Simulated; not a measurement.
System: rocksalt BaO, space group Fm-3m (No. 225), 2 atoms in the primitive cell, relaxed with r2SCAN.

```cif
data_structure
_symmetry_space_group_name_H-M 'Fm-3m'
_symmetry_Int_Tables_number 225
_cell_length_a 5.5439
_cell_length_b 5.5439
_cell_length_c 5.5439
_cell_angle_alpha 90.000
_cell_angle_beta 90.000
_cell_angle_gamma 90.000
_cell_volume 170.39
loop_
_atom_site_label
_atom_site_type_symbol
_atom_site_symmetry_multiplicity
_atom_site_Wyckoff_symbol
_atom_site_fract_x
_atom_site_fract_y
_atom_site_fract_z
_atom_site_occupancy
Ba1 Ba 4 a 0.00000 0.00000 0.00000 1
O1 O 4 b 0.50000 0.00000 0.00000 1
```

PBE, built-in PAW set, no spin polarisation, no spin-orbit coupling, 8×8×8 k mesh, 420 eV cutoff, Fermi-Dirac smearing of 0.02 eV.

What does the calculation give for the electronic structure? The path is Γ–X–U|K–Γ–L–W–X.

The material is gapped. The gap along this path is 2.05 eV and direct: both edges lie at X. The top valence level at X is a single band, not degenerate (spin aside). The direct gaps are 2.05 eV at X and 4.03 eV at Γ.

Spin-orbit coupling is left out, which matters for Ba. LDA, GGA and most meta-GGA functionals understate gaps.

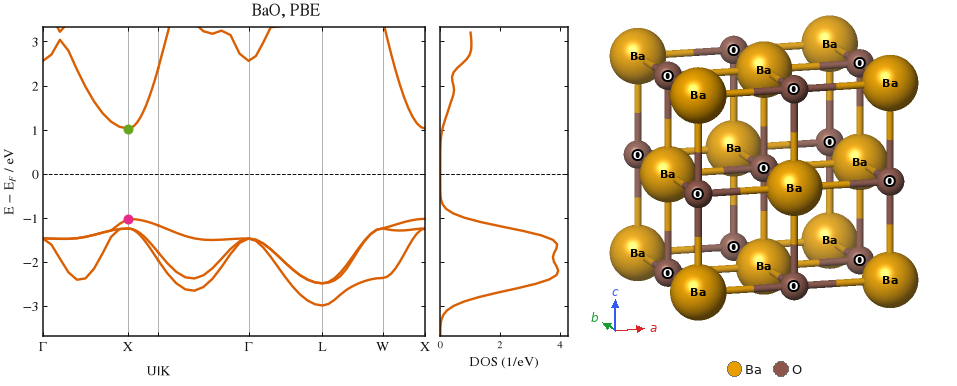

Band structure and density of states, beside the structure. Energies are counted from the Fermi level. The DOS curve is built from the levels of the k mesh with Gaussians 0.55 eV wide, which also blur the band edges; ripples of that width can come from the mesh.

Run time: the PBE band structure behind this (2 atoms in its input) took 0.86 s of wall time on 2 threads of AMD EPYC 7R13 (Zen 3), with a peak memory of 0.52 GiB. Command: `dft run input.yaml --threads 2 --pin off --max-ram 20275MiB --backend cpu --events-out ev --progress --plain --runs-dir out`. The host was shared with other jobs. The program was a development build.
